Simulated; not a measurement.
**What a change does: single-point calculation on WO₂**

System: WO₂ (P2₁/c, 6 atoms in the cell).
Method of run 1: DFT PBE, scalar-relativistic, plane waves, PAW, no spin polarisation.

The structure derives from a Materials Project entry. Text and figures count atoms from 1; the logs count them from 0 in places.

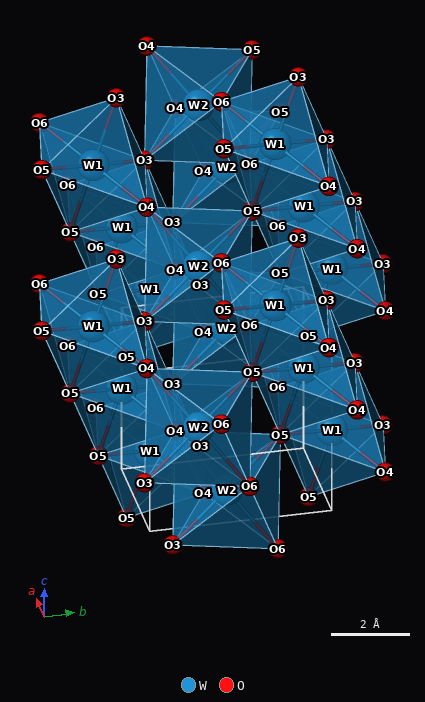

The structure (polyhedral view of the reduced cell, repeated 2 × 1 × 2, seen at an oblique angle; polyhedra are completed across the faces of the cell; atoms are numbered from 1 in the order of the input).

Input, run 1:
```yaml
crystal:
  lattice:
    - [3.2125574343, 0.0, 0.0]
    - [0.0, 4.837014, 0.0]
    - [-3.1778773065, 0.0, 4.8044465663]
  atoms:
    - { symbol: W, position: [0.0, 0.5, 0.0] }
    - { symbol: W, position: [0.0, 0.0, 0.5] }
    - { symbol: O, position: [0.707661, 0.697736, 0.2040495] }
    - { symbol: O, position: [0.292339, 0.197736, 0.2959505] }
    - { symbol: O, position: [0.292339, 0.302264, 0.7959505] }
    - { symbol: O, position: [0.707661, 0.802264, 0.7040495] }
basis:
  ecutwfc: 420
kpoints:
  mp_grid: { grid: [14, 8, 8] }
hamiltonian:
  xc: pbe
scf:
  occupations: { method: gaussian, width: 0.1 }
output:
  forces: true
  stress: true
  eigenvalues: true
  populations: true
```

Command:
```bash
dft run input.yaml --threads 1 --pin off --max-ram 2560MiB --backend cpu --events-out ev --progress --plain --runs-dir out
```

Hardware: 1 thread of AMD EPYC (Zen 3), 189 GiB of memory available, shared host.

Output, shortened to warnings, some set-up lines, iterations and results (run 1):
```
Basis set: ecut = 420 eV, 1459 PW (Γ), exchange–correlation on 48×72×80 points (8 copies of the dense FFT grid, shifted against one another)
Symmetry: 4 space group operations
k-points: 290 of 896
Initial density: superposition of atomic densities (neutral atoms: chi_scale 0, normalization atom), corrected by the library's trained network
[...]
SCF iter   1: F=—  HF=-23038.950409 eV  |F-HF|=—  |Δ(HF+E_count)|=         —  Δρ=9.31e-3  dr2=3.91e-2  ethr=1.77e-3  ⟨swp⟩=5.4  Hψ=38800  notcnv=0
SCF iter   2: F=—  HF=-23038.948341 eV  |F-HF|=—  |Δ(HF+E_count)|=   2.07e-3  Δρ=4.87e-3  dr2=1.25e-2  ethr=7.53e-5  ⟨swp⟩=2.1  Hψ=19721  notcnv=0  defer=33
SCF iter   3: F=—  HF=-23038.944040 eV  |F-HF|=—  |Δ(HF+E_count)|=   4.30e-3  Δρ=8.23e-4  dr2=4.74e-4  ethr=2.40e-5  ⟨swp⟩=2.3  Hψ=15585  notcnv=0  defer=33
SCF iter   4: F=—  HF=-23038.944010 eV  |F-HF|=—  |Δ(HF+E_count)|=   3.01e-5  Δρ=2.40e-4  dr2=3.73e-5  ethr=9.11e-7  ⟨swp⟩=2.1  Hψ=13428  notcnv=0  defer=33
SCF iter   5: F=—  HF=-23038.943995 eV  |F-HF|=—  |Δ(HF+E_count)|=   1.52e-5  Δρ=6.53e-5  dr2=2.64e-6  ethr=7.17e-8  ⟨swp⟩=2.2  Hψ=13658  notcnv=0  defer=33
SCF iter   6: F=-23038.943996 eV  HF=-23038.943996 eV  |F-HF|=2.09e-8  |Δ(HF+E_count)|=   6.21e-7  Δρ=1.11e-5  dr2=4.74e-8  ethr=1.92e-10  ⟨swp⟩=5.9  Hψ=43821  notcnv=0
SCF 1 converged in 6 iterations: F = -23038.943996 eV  dr2 = 4.74e-8
SCF converged after 6 iterations
Free energy (F): -23038.943996 eV
Harris-Foulkes:  -23038.943996 eV  (|F-HF|=2.09e-8)
Internal energy: -23038.916395 eV  (E = F + TS)
E sigma→0 (E₀):  -23038.930195 eV
Entropy (-TS):   -0.027601 eV (-4.600 meV/atom)
Fermi energy:    12.740842 eV
--- Per-component energies (eV) ---
  E_band       = -425.814309
  E_kinetic    = 1584.737167
  E_local      = -3250.329535  (includes V_loc(G=0)·N_el)
  E_nonlocal   = 192.359679
  E_hartree    = 1140.759483
  E_xc         = -820.620776
  E_vxc        = -843.036525  (∫ρ·V_xc dr)
  E_paw        = -17755.802346  (= ΣΔE_a)
  E_vpaw       = -391.066985  (= ΣTr[D̂ρ^β])
  E_aug_tail   = 0.009775  (compensation charges beyond the density's cutoff)
  E_ewald      = -4130.029840
  E_smearing   = -0.027601  (= −TS)
  E_closure    = 0.000000  (closes the sum)
  Σ components = -23038.943996   (vs F -23038.943996, Δ=0.00e0)
--- Forces (eV/Å), atoms counted from 1 ---
  atom   1  W     -0.00000000    -0.00000000     0.00000000
  atom   2  W      0.00000000     0.00000000     0.00000000
  atom   3  O     -0.09664739     0.20799666     0.14570662
  atom   4  O      0.09664739     0.20799666    -0.14570662
  atom   5  O      0.09664739    -0.20799666    -0.14570662
  atom   6  O     -0.09664739    -0.20799666     0.14570662
  max |Σ_I F_I| component: 2.78e-17 eV/Å
--- Stress (GPa, compression-positive) ---
      -33.857451       0.000000      -1.086192
        0.000000     -11.356668       0.000000
       -1.086193       0.000000     -11.153539
  P = ⅓ Tr σ = -18.7892 GPa (-187.892 kbar)
--- Löwdin populations: 6 sites ---
  site symbol       q [e]
     0      W     12.5862
     1      W     12.5862
     2      O      6.6558
     3      O      6.6558
     4      O      6.6558
     5      O      6.6558
  spilling = 0.003927 (of n_electrons = 52.000000)
```

The input of run 2 differs as follows (lines with − go, lines with + come):
```diff
-    - { symbol: O, position: [0.707661, 0.697736, 0.2040495] }
-    - { symbol: O, position: [0.292339, 0.197736, 0.2959505] }
-    - { symbol: O, position: [0.292339, 0.302264, 0.7959505] }
-    - { symbol: O, position: [0.707661, 0.802264, 0.7040495] }
+    - { symbol: O, position: [0.7025140122, 0.7027869142, 0.2038397969] }
+    - { symbol: O, position: [0.2974859878, 0.2027869142, 0.2961602031] }
+    - { symbol: O, position: [0.2974859878, 0.2972130858, 0.7961602031] }
+    - { symbol: O, position: [0.7025140122, 0.7972130858, 0.7038397969] }
+  mixing: { preconditioner: local_kerker }
-  populations: true
```

What does this change do to the results?

With the same functional and potentials, run 2 lies 2.1 meV per atom lower. The largest force goes from 0.272 to 0.003 eV/Å. The number of SCF iterations is the same.

Output, shortened to warnings, some set-up lines, iterations and results (run 2):
```
Basis set: ecut = 420 eV, 1459 PW (Γ), exchange–correlation on 48×72×80 points (8 copies of the dense FFT grid, shifted against one another)
Symmetry: 4 space group operations
k-points: 290 of 896
Initial density: superposition of atomic densities (neutral atoms: chi_scale 0, normalization atom), corrected by the library's trained network
[...]
SCF iter   1: F=—  HF=-23038.962142 eV  |F-HF|=—  |Δ(HF+E_count)|=         —  Δρ=8.70e-3  dr2=3.51e-2  ethr=1.77e-3  ⟨swp⟩=5.4  Hψ=38824  notcnv=0
SCF iter   2: F=—  HF=-23038.957120 eV  |F-HF|=—  |Δ(HF+E_count)|=   5.02e-3  Δρ=4.13e-3  dr2=6.35e-3  ethr=6.74e-5  ⟨swp⟩=1.0  Hψ=11600  notcnv=0
SCF iter   3: F=—  HF=-23038.956870 eV  |F-HF|=—  |Δ(HF+E_count)|=   2.49e-4  Δρ=1.56e-3  dr2=1.27e-3  ethr=1.22e-5  ⟨swp⟩=2.3  Hψ=14939  notcnv=0
SCF iter   4: F=—  HF=-23038.956792 eV  |F-HF|=—  |Δ(HF+E_count)|=   7.84e-5  Δρ=2.98e-4  dr2=2.45e-5  ethr=2.44e-6  ⟨swp⟩=2.1  Hψ=13355  notcnv=0
SCF iter   5: F=—  HF=-23038.956821 eV  |F-HF|=—  |Δ(HF+E_count)|=   2.89e-5  Δρ=3.17e-5  dr2=5.05e-7  ethr=4.72e-8  ⟨swp⟩=2.1  Hψ=14244  notcnv=0
SCF iter   6: F=-23038.956821 eV  HF=-23038.956821 eV  |F-HF|=6.12e-9  |Δ(HF+E_count)|=   3.51e-7  Δρ=3.99e-6  dr2=9.36e-9  ethr=1.92e-10  ⟨swp⟩=7.7  Hψ=41206  notcnv=0
SCF 1 converged in 6 iterations: F = -23038.956821 eV  dr2 = 9.36e-9
SCF converged after 6 iterations
Free energy (F): -23038.956821 eV
Harris-Foulkes:  -23038.956821 eV  (|F-HF|=6.12e-9)
Internal energy: -23038.929195 eV  (E = F + TS)
E sigma→0 (E₀):  -23038.943008 eV
Entropy (-TS):   -0.027626 eV (-4.604 meV/atom)
Fermi energy:    12.727491 eV
--- Per-component energies (eV) ---
  E_band       = -425.902937
  E_kinetic    = 1584.657627
  E_local      = -3246.219732  (includes V_loc(G=0)·N_el)
  E_nonlocal   = 192.313151
  E_hartree    = 1138.702761
  E_xc         = -820.598649
  E_vxc        = -843.004096  (∫ρ·V_xc dr)
  E_paw        = -17755.792281  (= ΣΔE_a)
  E_vpaw       = -391.062156  (= ΣTr[D̂ρ^β])
  E_aug_tail   = 0.009746  (compensation charges beyond the density's cutoff)
  E_ewald      = -4132.001819
  E_smearing   = -0.027626  (= −TS)
  E_closure    = 0.000000  (closes the sum)
  Σ components = -23038.956821   (vs F -23038.956821, Δ=0.00e0)
--- Forces (eV/Å), atoms counted from 1 ---
  atom   1  W      0.00000000     0.00000000     0.00000000
  atom   2  W      0.00000000     0.00000000     0.00000000
  atom   3  O     -0.00061307    -0.00110546    -0.00233984
  atom   4  O      0.00061307    -0.00110546     0.00233984
  atom   5  O      0.00061307     0.00110546     0.00233984
  atom   6  O     -0.00061307     0.00110546    -0.00233984
  max |Σ_I F_I| component: 4.34e-19 eV/Å
--- Stress (GPa, compression-positive) ---
      -35.326643       0.000000      -0.580240
        0.000000     -10.979763       0.000000
       -0.580240       0.000000     -10.432610
  P = ⅓ Tr σ = -18.9130 GPa (-189.130 kbar)
```

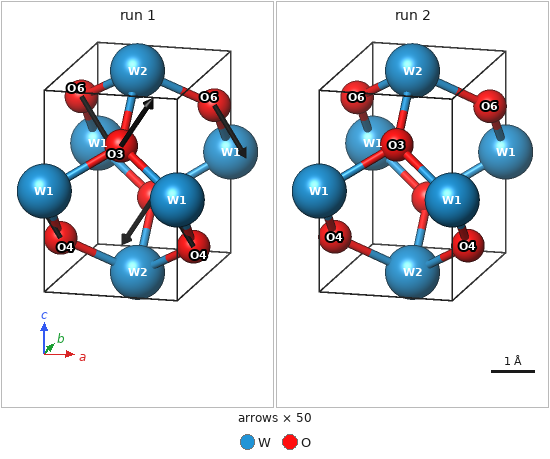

The two input geometries at one scale (ball-and-stick view of the reduced cell, seen slightly off an axis). The black arrows on the first give the shifts of the atoms relative to the cell, with their mean removed, magnified 50 times. The largest moves, 0.029 Å, are those of O atoms. W stays in place. (The mean shift of all atoms is removed.) The cell stays as it was. Among the contacts that change: O–W 2.097 → 2.120 Å, O–W 2.039 → 2.023 Å.

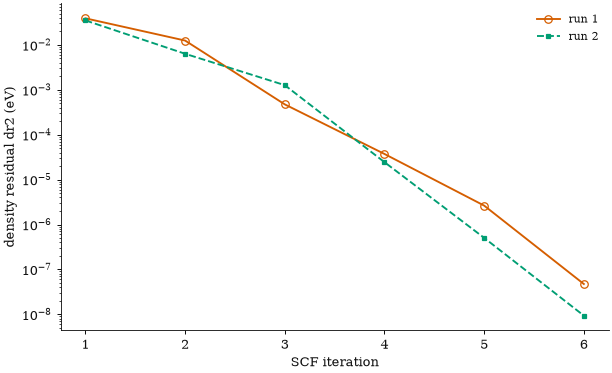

Convergence of the two runs: density residual dr2 against the SCF iteration. Run 1 takes 6 iterations in all, and run 2 takes 6.

The two runs side by side:

| quantity | run 1 | run 2 |
| --- | --- | --- |
| outcome | converged | converged |
| free energy per atom (eV) | −3839.8240 | −3839.8261 |
| energy per atom, smearing taken to zero (eV) | −3839.8217 | −3839.8238 |
| gap on the mesh (eV) | 0.00 | 0.00 |
| pressure (GPa) | −18.79 | −18.91 |
| largest force (eV/Å) | 0.272 | 0.003 |
| SCF iterations | 6 | 6 |
| irreducible k-points | 290 | 290 |
| plane waves at Γ | 1459 | 1459 |
| wall time (shared host) | 54 s | 41 s |

For both runs: Spin–orbit coupling is left out, which matters for W.
